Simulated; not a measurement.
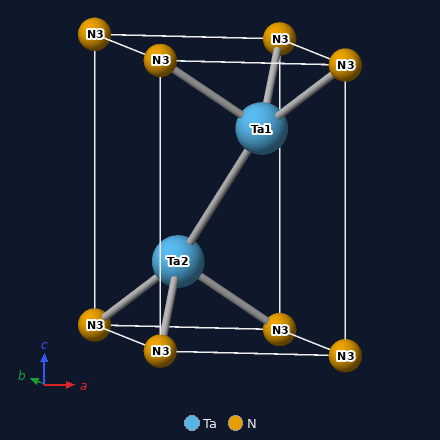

The system is Ta₂N (P-3m1, No. 164; 3 atoms in the cell); the picture shows the reference structure. The energy is mapped over two homogeneous strains (x along [1 0 0], y along [1 2 0], z along [0 0 1] of the conventional cell). First axis: engineering shear strain xy. Second axis: normal strain along z. Nothing is relaxed (fractional coordinates fixed). The scan uses a 9 × 9 grid; 45 points were computed and 36 follow by symmetry. Points are written as (first, second). Energies: meV/atom, counted from the lowest grid point. Computed with DFT PBEsol, scalar-relativistic, plane waves, PAW. Settings: cutoff 520 eV, k-mesh 15×15×8 in the order of the run's cell vectors, gaussian smearing 0.15 eV, no spin polarisation.

Its coordinates:

```yaml
crystal:
  lattice:
    - [3.07826, 0.00000, 0.00000]
    - [-1.53913, 2.66585, 0.00000]
    - [0.00000, 0.00000, 4.82393]
  atoms:
    - { symbol: Ta, position: [0.66667, 0.33333, 0.74637] }
    - { symbol: Ta, position: [0.33333, 0.66667, 0.25363] }
    - { symbol: N, position: [0.00000, 0.00000, 0.00000] }
```

Range: engineering shear strain xy from −14.0 to 14.0 %; normal strain along z from −7.00 to 7.00 %.

> What landscape does the calculation give?

The lowest grid point is at (0.0 %, 0.00 %). No other kind of well shows on this grid. The highest grid point, (−14.0 %, −7.00 %), lies 263 meV/atom above the lowest. Round the minimum the two coordinates are nearly uncoupled.

```tsv
normal strain along z ↓, engineering shear strain xy →	−14.0	−10.5	−7.0	−3.5	0.0	3.5	7.0	10.5	14.0
7.00	183	136	104	84	78	84	104	136	183
5.25	155	107	73	52	46	52	73	107	155
3.50	136	86	50	28	21	28	50	86	136
1.75	127	74	36	13	6	13	36	74	127
0.00	128	72	32	8	0	8	32	72	128
−1.75	140	82	40	14	6	14	40	82	140
−3.50	166	105	60	34	25	34	60	105	166
−5.25	207	142	95	67	58	67	95	142	207
−7.00	263	195	146	117	107	117	146	195	263
```

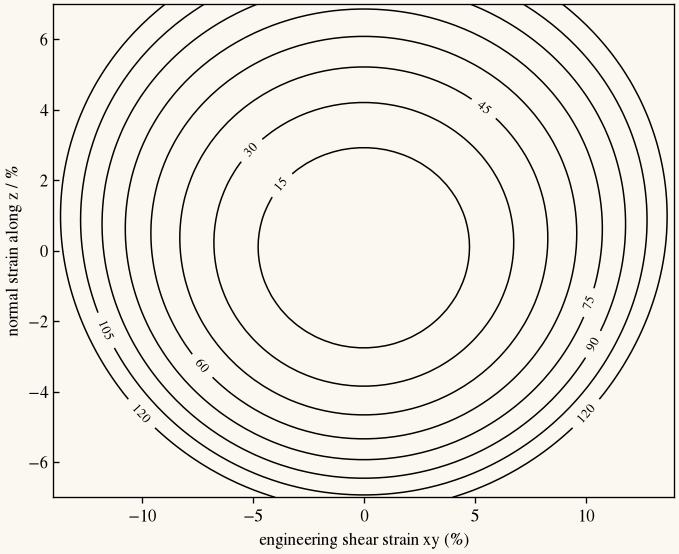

Drawn: contour lines labelled in meV/atom (none above 120). Between grid points the surface is interpolated.

Each point was launched as `dft run input.yaml --threads 2 --pin off --max-ram 4096MiB --backend cpu --events-out ev --progress --plain --runs-dir out`. Time for the 45 points that were run: 8.5 min on 2 threads of Intel(R) Xeon(R) 6975P-C (Granite Rapids), with other jobs on the host.

PAW datasets: the set soft_1.
